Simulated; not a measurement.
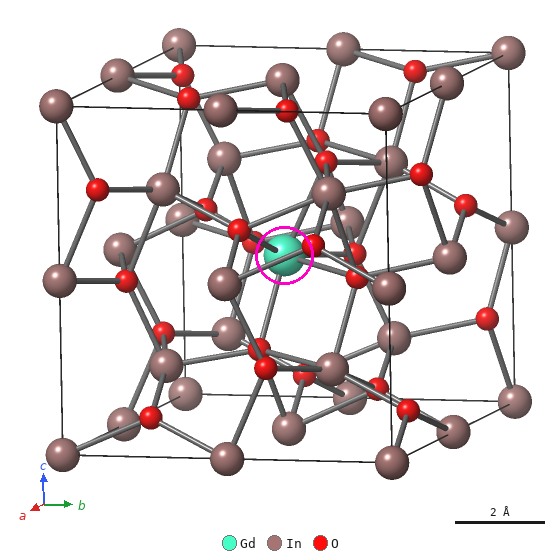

We look at a ball-and-stick model of the crystal slightly off an axis. The supercell is drawn as a box. The host is In2O3, in a cell of 40 sites, and the cell is neutral. A ring marks the defect's site.

Q: Where does the cell differ from the host, and how?

A: Gadolinium on an indium site (a substitutional impurity). It is bonded to six O at about 2.2 to 2.4 Å.

The atoms were relaxed in the host's cell with DFT PBE, scalar-relativistic, plane waves, PAW.

Cost: the PBE relaxation behind this (40 atoms in its input) needed 74 s (wall time) on 8 threads of Arm Neoverse V1, with a peak memory of 2.6 GiB. The machine was shared with other jobs. The program was a development build.
